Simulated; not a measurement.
Run report: TiAl3, geometry relaxation

The run: geometry relaxation of TiAl3 (I4/mmm, 4 atoms in the cell). Method and program: DFT r2SCAN, scalar-relativistic, plane waves, PAW, no spin polarisation.

The structure derives from a Materials Project entry.

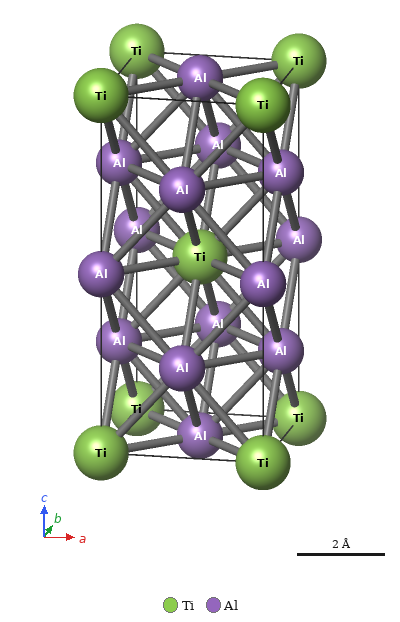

**Figure 1.** The starting structure (ball-and-stick view of the cell 2 times as large as that of the calculation, set on its symmetry axes, seen slightly off an axis). An atom can appear more than once, as a periodic image.

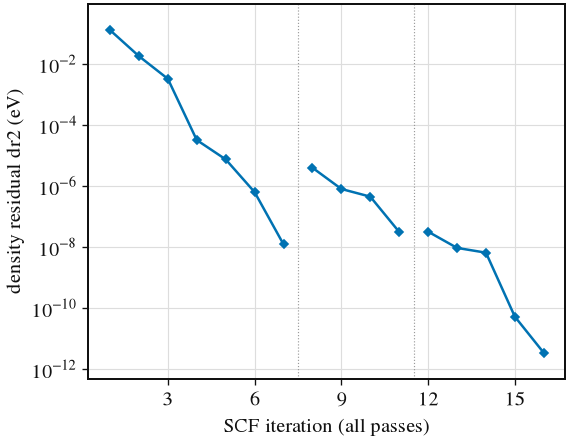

**Figure 2.** Convergence of the self-consistent field: density residual dr2 against the SCF iteration. The dotted lines part the SCF passes of the relaxation: geometry steps, rejected trials and re-solves on a re-selected basis. The passes take 7, 4 and 5 iterations.

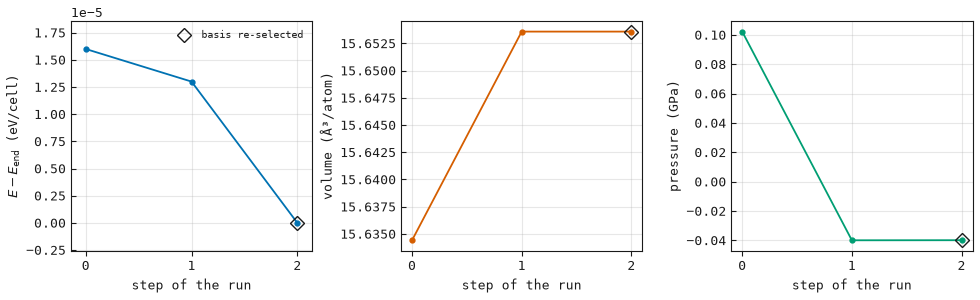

**Figure 3.** Progress of the relaxation, step by step (the first geometry is step 0 here and step 1 in the log). The energy falls by next to nothing (0.0 meV per cell of the calculation) in 1 geometry step. All forces vanish by symmetry, so only the cell relaxes. Pressure: 0.10 GPa at the start and −0.04 GPa at the end. No atom moves by more than 0.005 Å relative to the cell. Cell: a = b 3.822 → 3.824 Å (0.0 %), c 8.561 → 8.564 Å (0.0 %). Volume +0.1 %. The space group stays I4/mmm (No. 139). A last SCF at the same geometry on a re-selected plane-wave basis shifts the energy by next to nothing (0.0 meV per cell of the calculation). (Atoms are counted from 1 in the order of the input.)

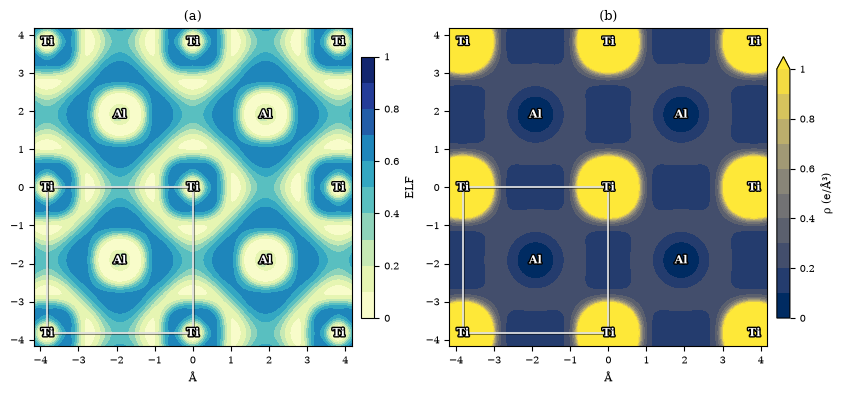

**Figure 4.** (a) ELF; (b) valence pseudo-density on the (001) plane of the conventional cell. Away from the nuclei the density in this plane falls to 0.15 e/Å³ at its lowest. The strong features right at Ti lie inside the PAW spheres (semicore, d or f shells) and say nothing about bonding. The plotted fields are those of the smooth pseudo-waves, so they aren't physical inside the PAW spheres.

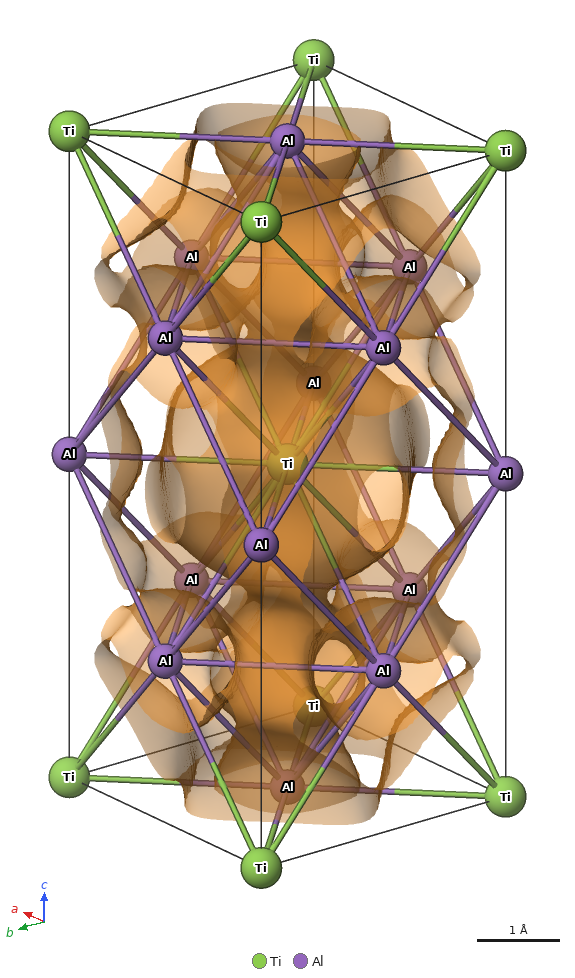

**Figure 5.** Isosurface of the ELF at 0.55 (orange), seen at an oblique angle. Core shells and regions of very low density are left out. Sticks mark near contacts. The outline is the cell set on symmetry axes. Profiles from the grid: Ti–Al (2.70 Å): the ELF is about 0.35 at the midpoint, as expected for metallic bonding. Al–Al (2.70 Å): the ELF peaks at about 0.70 between the atoms.

The input that produced these results follows, with the program's output.

Input file
```yaml
crystal:
  lattice:
    - [-1.9111067713, 1.9111067713, 4.2806687947]
    - [1.9111067713, -1.9111067713, 4.2806687947]
    - [1.9111067713, 1.9111067713, -4.2806687947]
  atoms:
    - { symbol: Ti, position: [0.0, 0.0, 0.0] }
    - { symbol: Al, position: [0.5, 0.5, 0.0] }
    - { symbol: Al, position: [0.75, 0.25, 0.5] }
    - { symbol: Al, position: [0.25, 0.75, 0.5] }
basis:
  ecutwfc: 500
kpoints:
  mp_grid: { grid: [16, 16, 16] }
hamiltonian:
  xc: r2scan
scf:
  occupations: { method: gaussian, width: 0.1 }
output:
  forces: true
  stress: true
  eigenvalues: true
  write_density: true
  write_potential: true
  elf: true
  volumetric_format: npy
relax:
  adjacent_minimum: "off"
  f_tol: 0.005
  max_steps: 80
  cell: { stress_tol: 0.05 }
```

Command:
```bash
dft run input.yaml --threads 2 --pin off --max-ram 5120MiB --backend cpu --events-out ev --progress --plain --runs-dir out
```

Output
```
Engine: dft, x86_64-unknown-linux-gnu
Pseudopotentials: kind: paw
Pseudopotential: Ti, paw, valence charge 12, recommended cutoff 500 eV (meta_gga), Ti.paw
Pseudopotential: Al, paw, valence charge 3, recommended cutoff 500 eV (meta_gga), Al.paw
Functional definition: r2SCAN
  parameter k0 = 0.174
  parameter k1 = 0.065
  parameter a1 = 4.9479
  exchange = r2scan_x(k0 = k0, k1 = k1, a1 = a1)
  correlation = r2scan_c
Crystal: 4 atoms, lattice volume = 62.538 Å³
Basis set: ecut = 500 eV, 1555 PW (Γ), exchange–correlation on 160×160×160 points (64 copies of the dense FFT grid, shifted against one another)
Bands: 15, of which v1, the nominal top of the filled ones, is band 11 counted from 1 (10 counted from 0)
Symmetry: 16 space group operations
Space group: I4/mmm (ITA 139), of the structure as read, at distance tolerance 4.0e-5 Å
k-points: 349 of 4096
Non-local potential: Ti, projectors of the file, l = 0: 3, l = 1: 2, l = 2: 3, l = 3: 1
Non-local potential: Al, projectors of the file, l = 0: 2, l = 1: 2, l = 2: 1
PAW form: soft (Blöchl's): semilocal exchange-correlation on the pseudo side does not see the compensation charge
PAW frozen core: Ti, regenerated for the run's functional (the file was generated under x = pbe(κ = 0.804, μ = 0.2195149727645171), c = pbe(β = 0.06672455060314922))
PAW frozen core: Al, regenerated for the run's functional (the file was generated under x = pbe(κ = 0.804, μ = 0.2195149727645171), c = pbe(β = 0.06672455060314922))
PAW one-centre angular grid: Ti, 590 points (default); XC on 160 Gauss nodes
PAW one-centre angular grid: Al, 302 points (default); XC on 160 Gauss nodes
Initial density: superposition of atomic densities (neutral atoms: chi_scale 0, normalization atom), corrected by the library's trained network
Initial wavefunctions: pseudopotential atomic-orbital guess
Functional: x = r2scan, c = r2scan; τ floored in thin density (d = 2e-4 eV/Å³)
SCF iter   1: F=—  HF=-4127.309497 eV  |F-HF|=—  |Δ(HF+E_count)|=         —  Δρ=1.25e-2  dr2=1.30e-1  dr2_τ=2.77e-2  ethr=1.77e-3  ⟨swp⟩=5.4  Hψ=30536  notcnv=0
preconditioner: auto → Kerker (q_TF=auto, 2.275 Å⁻¹)  [metal: Δε(μ)=0.003 eV  Ē_g=6.025 eV  σ=0.100 eV  W_gap=0.01  n_scr=10 (ndim 8)  ℏωp=16.9 eV  f_vac=0.000  D(μ)=1.58/eV (n_scr^D=10)]
SCF iter   2: F=—  HF=-4127.349025 eV  |F-HF|=—  |Δ(HF+E_count)|=   3.95e-2  Δρ=4.90e-3  dr2=1.82e-2  dr2_τ=3.42e-3  ethr=6.19e-4  ⟨swp⟩=2.6  Hψ=12914  notcnv=0  defer=77
SCF iter   3: F=—  HF=-4127.348030 eV  |F-HF|=—  |Δ(HF+E_count)|=   9.95e-4  Δρ=2.38e-3  dr2=3.29e-3  dr2_τ=7.72e-5  ethr=8.68e-5  ⟨swp⟩=2.1  Hψ=7500  notcnv=0  defer=77
SCF iter   4: F=—  HF=-4127.348007 eV  |F-HF|=—  |Δ(HF+E_count)|=   2.30e-5  Δρ=2.40e-4  dr2=3.24e-5  dr2_τ=2.78e-6  ethr=1.57e-5  ⟨swp⟩=2.7  Hψ=8409  notcnv=0  defer=77
SCF iter   5: F=—  HF=-4127.348041 eV  |F-HF|=—  |Δ(HF+E_count)|=   3.34e-5  Δρ=1.01e-4  dr2=7.54e-6  dr2_τ=3.68e-7  ethr=1.54e-7  ⟨swp⟩=2.0  Hψ=7460  notcnv=0  defer=77
SCF iter   6: F=—  HF=-4127.348039 eV  |F-HF|=—  |Δ(HF+E_count)|=   1.52e-6  Δρ=2.60e-5  dr2=6.38e-7  dr2_τ=1.85e-8  ethr=3.59e-8  ⟨swp⟩=1.8  Hψ=6775  notcnv=0  defer=77
SCF iter   7: F=-4127.348039 eV  HF=-4127.348039 eV  |F-HF|=4.64e-9  |Δ(HF+E_count)|=   7.85e-8  Δρ=4.00e-6  dr2=1.24e-8  dr2_τ=4.30e-10  ethr=4.76e-10  ⟨swp⟩=8.8  Hψ=33750  notcnv=0
SCF 1 converged in 7 iterations: F = -4127.348039 eV  dr2 = 1.24e-8
  greatest PAW one-centre occupation: 1.001 electrons in one spin orbital (limit 2), on the Ti atom at site 0 (counted from 0), in its partial waves of l = 1
relax step   1: F+E_penalty+E_count = -4127.34803892 eV  Δ(F+E_penalty+E_count) = +0.000e0 eV  max|allowed force component| = 8.674e-19 eV/Å  Δτ_max = 0.0000 Å  P = +0.102 GPa  Ω = 62.538 Å³  (7 SCF iters, dr2 threshold 1.00e-7 eV, accepted)
Crystal: 4 atoms, lattice volume = 62.614 Å³
Initial density: handed on by an earlier stage of this run
Initial wavefunctions: those handed on with the density
iter 1 solved again at ethr=1.99e-8 eV; its pass at ethr=3.10e-3 eV (dr2=4.19e-6 eV) is discarded
SCF iter   1: F=—  HF=-4127.348022 eV  |F-HF|=—  |Δ(HF+E_count)|=         —  Δρ=4.95e-5  dr2=4.02e-6  dr2_τ=1.33e-5  ethr=1.99e-8  ⟨swp⟩=2.0  Hψ=32073  notcnv=0
preconditioner: auto → Kerker (q_TF=auto, 2.274 Å⁻¹)  [metal: Δε(μ)=0.005 eV  Ē_g=5.927 eV  σ=0.100 eV  W_gap=0.03  n_scr=10 (ndim 8)  ℏωp=16.9 eV  f_vac=0.000  D(μ)=1.64/eV (n_scr^D=10)]
SCF iter   2: F=—  HF=-4127.348042 eV  |F-HF|=—  |Δ(HF+E_count)|=   2.05e-5  Δρ=3.39e-5  dr2=8.09e-7  dr2_τ=7.16e-8  ethr=1.91e-8  ⟨swp⟩=2.0  Hψ=8894  notcnv=0
SCF iter   3: F=—  HF=-4127.348042 eV  |F-HF|=—  |Δ(HF+E_count)|=   1.64e-7  Δρ=1.95e-5  dr2=4.53e-7  dr2_τ=1.55e-8  ethr=3.85e-9  ⟨swp⟩=2.4  Hψ=7472  notcnv=0
SCF iter   4: F=-4127.348042 eV  HF=-4127.348042 eV  |F-HF|=2.13e-8  |Δ(HF+E_count)|=   9.37e-8  Δρ=4.69e-6  dr2=3.16e-8  dr2_τ=1.65e-9  ethr=1.67e-10  ⟨swp⟩=5.1  Hψ=27236  notcnv=0
SCF 2 converged in 4 iterations: F = -4127.348042 eV  dr2 = 3.16e-8
relax step   2: F+E_penalty+E_count = -4127.34804186 eV  Δ(F+E_penalty+E_count) = -2.948e-6 eV  max|allowed force component| = 1.301e-18 eV/Å  Δτ_max = 0.0000 Å  P = -0.040 GPa  Ω = 62.614 Å³  energy of the carried Pulay correction = -1.323e-5 eV  (4 SCF iters, dr2 threshold 3.52e-8 eV, accepted)
Initial wavefunctions: pseudopotential atomic-orbital guess (no wavefunctions were taken with the density)
iter 1 solved again at ethr=7.23e-8 eV; its pass at ethr=3.10e-3 eV (dr2=1.52e-5 eV) is discarded
SCF iter   1: F=—  HF=-4127.348055 eV  |F-HF|=—  |Δ(HF+E_count)|=         —  Δρ=1.00e-5  dr2=3.23e-8  dr2_τ=1.57e-9  ethr=7.23e-8  ⟨swp⟩=2.8  Hψ=43394  notcnv=0
preconditioner: auto → Kerker (q_TF=auto, 2.274 Å⁻¹)  [metal: Δε(μ)=0.005 eV  Ē_g=5.926 eV  σ=0.100 eV  W_gap=0.03  n_scr=10 (ndim 8)  ℏωp=16.9 eV  f_vac=0.000  D(μ)=1.64/eV (n_scr^D=10)]
SCF iter   2: F=—  HF=-4127.348055 eV  |F-HF|=—  |Δ(HF+E_count)|=   3.22e-7  Δρ=5.52e-6  dr2=9.48e-9  dr2_τ=1.73e-9  ethr=1.54e-10  ⟨swp⟩=2.1  Hψ=6369  notcnv=0
SCF iter   3: F=—  HF=-4127.348055 eV  |F-HF|=—  |Δ(HF+E_count)|=   2.75e-8  Δρ=2.44e-6  dr2=6.61e-9  dr2_τ=3.32e-10  ethr=4.52e-11  ⟨swp⟩=3.0  Hψ=9046  notcnv=0
SCF iter   4: F=—  HF=-4127.348055 eV  |F-HF|=—  |Δ(HF+E_count)|=   1.66e-9  Δρ=8.76e-7  dr2=5.28e-11  dr2_τ=5.10e-11  ethr=3.15e-11  ⟨swp⟩=2.2  Hψ=6535  notcnv=0
SCF iter   5: F=-4127.348055 eV  HF=-4127.348055 eV  |F-HF|=1.82e-12  |Δ(HF+E_count)|=   1.05e-9  Δρ=6.51e-8  dr2=3.45e-12  dr2_τ=4.47e-13  ethr=1.00e-12  ⟨swp⟩=5.1  Hψ=20198  notcnv=0
SCF 3 converged in 5 iterations: F = -4127.348055 eV  dr2 = 3.45e-12
relax step   3: F+E_penalty+E_count = -4127.34805527 eV  Δ(F+E_penalty+E_count) = -1.340e-5 eV  max|allowed force component| = 6.939e-18 eV/Å  Δτ_max = 0.0000 Å  P = -0.040 GPa  Ω = 62.614 Å³  stress off target by 4.53e-2 GPa  SCF on the basis re-selected at this cell (its energy is not comparable with the rows above)  (5 SCF iters)
basis re-selected at this cell: Δ(F+E_penalty+E_count) = -1.340e-5 eV, ΔP = +0.000 GPa vs the last step (what re-selecting the basis moved, of the pressure what is left beyond the Pulay correction that the steps carried, after the strain that the cell walked since its last selection, with what the two solves' SCF thresholds leave and, on support functions, any second-order correction that the steps lacked; it is no measure of the basis error at this ecutwfc). This SCF's stress stands 4.53e-2 GPa from its target on what of the cell is left free (relax.cell.stress_tol is 5.00e-2 GPa) and its largest allowed force component is 6.94e-18 eV/Å (relax.f_tol is 5.00e-3 eV/Å): within both
SCF converged after 5 iterations
Free energy (F): -4127.348055 eV
Harris-Foulkes:  -4127.348055 eV  (|F-HF|=1.82e-12)
Internal energy: -4127.339843 eV  (E = F + TS)
E sigma→0 (E₀):  -4127.343949 eV
Entropy (-TS):   -0.008212 eV (-2.053 meV/atom)
Fermi energy:    9.703011 eV
--- Per-component energies (eV) ---
  E_band       = -166.087314
  E_kinetic    = 345.049409
  E_local      = -1184.070554  (includes V_loc(G=0)·N_el)
  E_nonlocal   = 37.656154
  E_hartree    = 521.298368
  E_xc         = -204.746828
  E_vxc        = -228.342887  (∫ρ·V_xc dr)
  E_paw        = -2477.168807  (= ΣΔE_a)
  E_vpaw       = -191.717298  (= ΣTr[D̂ρ^β])
  E_aug_tail   = 0.000093  (compensation charges beyond the density's cutoff)
  E_vtau       = 12.740967  (kinetic-family band-sum trace: ∫τ·v_τ [+ j·A + Jᵃ·Aᵃ] dr)
  E_ewald      = -1164.923897
  E_core_change = -0.433781  (= ΣΔE_core)
  E_smearing   = -0.008212  (= −TS)
  E_closure    = 0.000000  (closes the sum)
  Σ components = -4127.348055   (vs F -4127.348055, Δ=0.00e0)
--- Forces (eV/Å), atoms counted from 1 ---
  atom   1  Ti     0.00000000     0.00000000     0.00000000
  atom   2  Al    -0.00000000     0.00000000     0.00000000
  atom   3  Al     0.00000000     0.00000000     0.00000000
  atom   4  Al    -0.00000000     0.00000000     0.00000000
  max |Σ_I F_I| component: 1.73e-18 eV/Å
--- Stress (GPa, compression-positive) ---
       -0.037169       0.000000       0.000000
        0.000000      -0.037169      -0.000000
        0.000000      -0.000000      -0.045327
  P = ⅓ Tr σ = -0.0399 GPa (-0.399 kbar)
--- Band table (eV; the first three rows and the last of 349) ---
  k-point 0: bands = ["-49.1375", "-24.3936", "-24.3936", "-24.3261", "-1.0506", "6.7301", "6.8049", "8.2357", "8.3803", "8.3803", "10.5610", "11.4585", "11.4585", "11.8851", "12.5749"]
  k-point 1: bands = ["-49.1373", "-24.3948", "-24.3946", "-24.3260", "-0.9641", "6.7612", "6.8024", "8.1244", "8.1277", "8.3522", "10.1468", "11.5754", "11.6206", "11.7892", "12.7886"]
  k-point 2: bands = ["-49.1370", "-24.3980", "-24.3974", "-24.3255", "-0.7063", "6.6302", "7.0077", "7.5519", "7.8549", "8.2945", "9.3414", "11.6857", "11.8145", "11.8298", "13.0640"]
  k-point 348: bands = ["-49.1374", "-24.3939", "-24.3939", "-24.3296", "0.6680", "1.6193", "7.6446", "8.6424", "8.6424", "9.4177", "10.4803", "10.4803", "10.6896", "12.9176", "14.9677"]
--- Relaxed structure (2 steps of the walk, 2 accepted, 1 SCFs on fresh bases) ---
  F+E_penalty+E_count = -4127.34805527 eV   max|allowed force component| = 6.939e-18 eV/Å   (the final SCF, on the basis selected at the relaxed cell)
  cell:  # Å, volume = 62.6144 Å³
    - [-1.9120003554161975, 1.9120003554161975, 4.28191503651913]
    - [1.9120003554161975, -1.9120003554161975, 4.28191503651913]
    - [1.9120003554161975, 1.9120003554161975, -4.28191503651913]
  atoms:
    - { symbol: Ti, position: [0.0, 0.0, 0.0] }
    - { symbol: Al, position: [0.5, 0.5, 1.4003102832567193e-35] }
    - { symbol: Al, position: [0.75, 0.25, 0.5] }
    - { symbol: Al, position: [0.25, 0.75, 0.5] }
```

Trajectory as extended XYZ (Å, eV, eV/Å), 3 frames, from step=1 to step=3
```
4
Lattice="-1.9111 1.9111 4.2807 1.9111 -1.9111 4.2807 1.9111 1.9111 -4.2807" Properties=species:S:1:pos:R:3:forces:R:3 step=1 energy=-4127.34804 pressure_GPa=0.10
Ti    0.0000    0.0000    0.0000    0.0000   0.0000   0.0000
Al    0.0000    0.0000    4.2807    0.0000   0.0000   0.0000
Al    0.0000    1.9111    2.1403    0.0000   0.0000   0.0000
Al    1.9111    0.0000    2.1403    0.0000   0.0000   0.0000
4
Lattice="-1.9120 1.9120 4.2819 1.9120 -1.9120 4.2819 1.9120 1.9120 -4.2819" Properties=species:S:1:pos:R:3:forces:R:3 step=2 energy=-4127.34804 pressure_GPa=-0.04
Ti    0.0000    0.0000    0.0000    0.0000   0.0000   0.0000
Al    0.0000    0.0000    4.2819    0.0000   0.0000   0.0000
Al    0.0000    1.9120    2.1410    0.0000   0.0000   0.0000
Al    1.9120    0.0000    2.1410    0.0000   0.0000   0.0000
4
Lattice="-1.9120 1.9120 4.2819 1.9120 -1.9120 4.2819 1.9120 1.9120 -4.2819" Properties=species:S:1:pos:R:3:forces:R:3 step=3 energy=-4127.34806 pressure_GPa=-0.04
Ti    0.0000    0.0000    0.0000    0.0000   0.0000   0.0000
Al    0.0000    0.0000    4.2819    0.0000   0.0000   0.0000
Al    0.0000    1.9120    2.1410    0.0000   0.0000   0.0000
Al    1.9120    0.0000    2.1410    0.0000   0.0000   0.0000
```

Key numbers

```csv
quantity,value
outcome,converged
space group (tolerance 0.01 Å),I4/mmm (139)
electrons treated,21
free energy,−4127.3481 eV
Fermi energy,9.703 eV
gap on the k-point mesh,none (metallic)
pressure,−0.04 GPa
final volume,62.61 Å³
largest force (length of the vector) at the end,under 0.001 eV/Å
final cell,"a = 5.064 Å, b = 5.064 Å, c = 5.064 Å, α = 135.64°, β = 135.64°, γ = 64.54°"
hardware,"2 threads of Intel Xeon @ 2.50GHz (Skylake/Cascade Lake), 189 GiB of memory available, shared host"
wall time,2.5 min (CPU time 5 min)
peak memory,0.99 GiB
```
